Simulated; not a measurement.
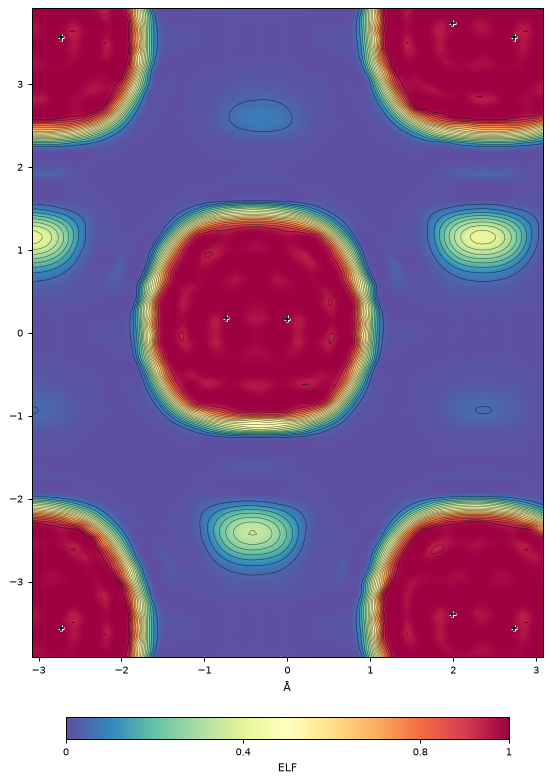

The electron localisation function on a plane through atoms (crosses mark nuclei in the plane).

These are results of an electronic-structure code, DFT r2SCAN, scalar-relativistic, plane waves, PAW, not measurements.

Candidates:
A. ScH3, a = 3.25 Å, b = 3.25 Å, c = 5.06 Å, α = 90.00°, β = 90.00°, γ = 90.00°. Space group I4/mmm; a cell that goes back to a database of computed crystals (as listed there, or changed since), not necessarily the ambient phase.
B. H, a = 5.46 Å, b = 3.30 Å, c = 6.31 Å, α = 90.00°, β = 90.00°, γ = 90.00°. Space group Cm; a structure from a database of computed crystals, not necessarily the ambient phase; changed on purpose from its base cell (atom 1 (H) moved by (+0.000, +0.200) A along y and z); not relaxed (largest force 0.8 eV/Å).

Q: Which system is this?

A: Candidate B: H on the (011) plane of the conventional cell, which holds H. H–H (0.74 Å): the ELF is about 1 at the midpoint.

Timing: of two timed runs behind this (r2SCAN single point; inputs of 4 atoms), the shorter took 7.1 s of wall time and the longer 35 s, on one thread of Intel Xeon 6975P-C (Granite Rapids) or Intel Xeon Platinum 8259CL (Skylake/Cascade Lake). The hosts were shared with other jobs. The program was a development build.
